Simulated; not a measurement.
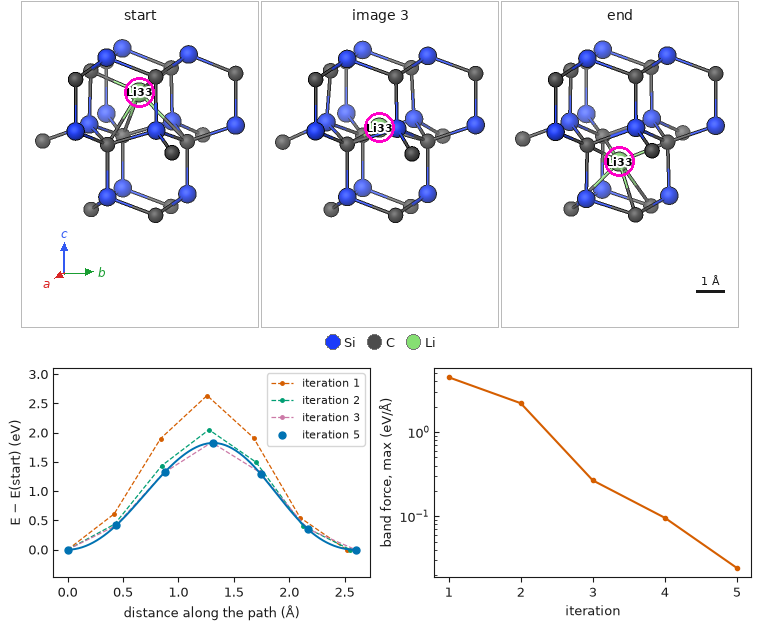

A nudged-elastic-band calculation for a defect cell of composition LiSi₁₆C₁₆ (33 atoms in the cell). Images are numbered from 0 (start) to 6 (end). The plot follows the band through its iterations. The picture is a ball-and-stick view of the atoms within 4.3 Å of the middle of the path, seen slightly off an axis. The moving atom is ringed, with any periodic copies. Bonds to atoms that aren't drawn are left out.

Method: DFT PBE, scalar-relativistic, plane waves, PAW. Run with plane-wave cutoff 420 eV; k-point mesh 2 × 2 × 2; Gaussian smearing 0.02 eV; 5 movable images; climbing image.

### Did the band converge, and can the barrier be trusted?

The run is converged, with reservations. The band converged in 5 iterations. The largest component of the band force went from 4.5 to 0.024 eV/Å. The climbing image converged on the top of the path. Its curvatures weren't checked. The first iteration put the highest image at 2.64 eV. The two ends have the same energy, and the highest point, image 3, lies 1.83 eV above the start.

Limits of the set-up: the k-point mesh may be coarse for a cell with partly filled bands; the periodic images lie only 6.2 Å apart, so the values are limited by the cell's size.

Cost: 2.2 min on 4 threads of Arm Neoverse V2 (shared host), peak memory 2.1 GiB.
